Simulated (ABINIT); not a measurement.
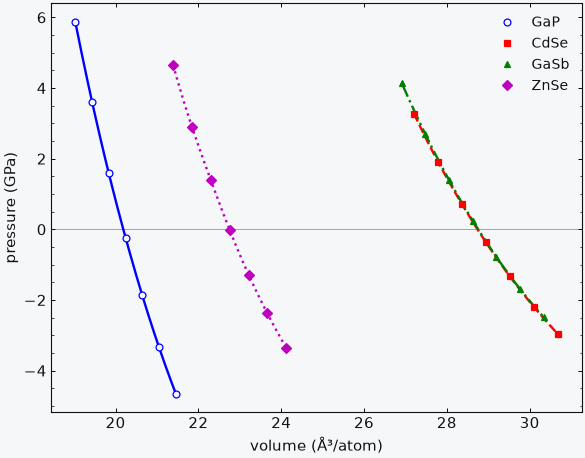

The figure shows the pressure against volume, with one curve for each compound, for CdSe, GaP, GaSb and ZnSe (all in space group F-43m (No. 216)).

Method: plane-wave DFT, no spin polarisation; energies at scaled volumes of the given cell, shape and fractions fixed, counted from the fit's minimum, third-order Birch-Murnaghan fit (ABINIT 10.8.3). Level: r2SCAN.

k mesh 8×8×8; occupations Fermi–Dirac; smearing width 0.05 eV; potentials JTH PAW PBE v2.0.

Settings that differ: GaP: wave cutoff 653 eV, k mesh 8×8×8; CdSe: wave cutoff 707 eV; GaSb: wave cutoff 544 eV; ZnSe: wave cutoff 707 eV.

The numbers behind the figure:

GaP:
```
volume (Å³/atom)  pressure (GPa)
           19.03            5.88
           19.43            3.62
           19.84            1.59
           20.24           -0.23
           20.65           -1.87
           21.05           -3.34
           21.45           -4.65
```

CdSe:
```
volume (Å³/atom)  pressure (GPa)
           27.21            3.28
           27.78            1.92
           28.36            0.72
           28.94           -0.36
           29.52           -1.33
           30.10           -2.19
           30.68           -2.96
```

GaSb:
```
volume (Å³/atom)  pressure (GPa)
           26.91            4.15
           27.48            2.70
           28.05            1.40
           28.62            0.25
           29.20           -0.78
           29.77           -1.69
           30.34           -2.49
```

ZnSe:
```
volume (Å³/atom)  pressure (GPa)
           21.39            4.65
           21.85            2.90
           22.30            1.39
           22.76           -0.02
           23.21           -1.28
           23.67           -2.38
           24.12           -3.36
```

Limits of the calculation: pressures at fixed basis lie under the slope of the energies.

Cost: 4 timed runs behind this (r2SCAN equation of state; inputs of 2 atoms) took 6 to 17 min of wall time each, on one thread of Arm Neoverse V1 or Arm Neoverse V2. Launch command: `abinit run.abi > log 2>&1`. The hosts were shared, so the times are rough.
